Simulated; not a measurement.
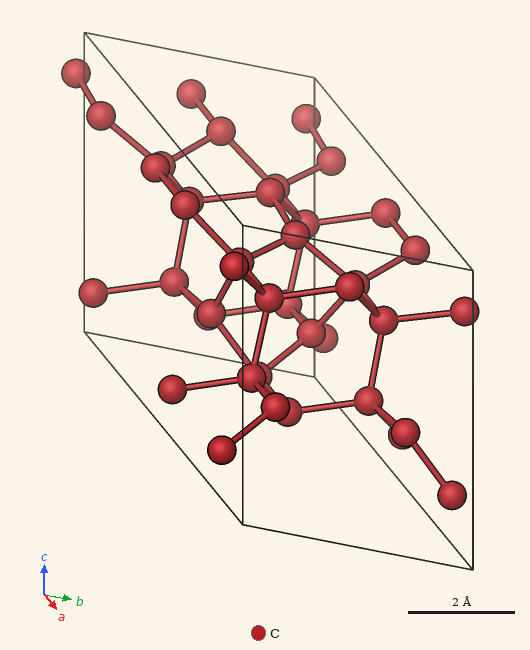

An orthographic ball-and-stick view of the structure, from a general direction. The conventional unit cell is outlined; an atom on or near a face, edge or corner is repeated at each equivalent position.

Describe the arrangement of the atoms.

- The element is carbon.
- The symmetry is that of Cm (No. 8), on a base-centred monoclinic lattice.
- The cell holds 30 atoms.
- Within bonding distance, the neighbour counts come to C 3 to 4 (mean 3.7).
- The bonds build a three-dimensional framework.

The initial geometry was an entry, possibly a prediction, of the Crystallography Open Database. Later steps of the study changed the cell or its atoms. The program was used for an electronic-structure calculation on it.

Timing: the PBE path search behind this (15 atoms in its input) took 7.3 min (wall time) on 4 threads of AMD EPYC 7R43 (Zen 3), with a peak memory of 2.1 GiB. The host was shared, and the program was a development build.
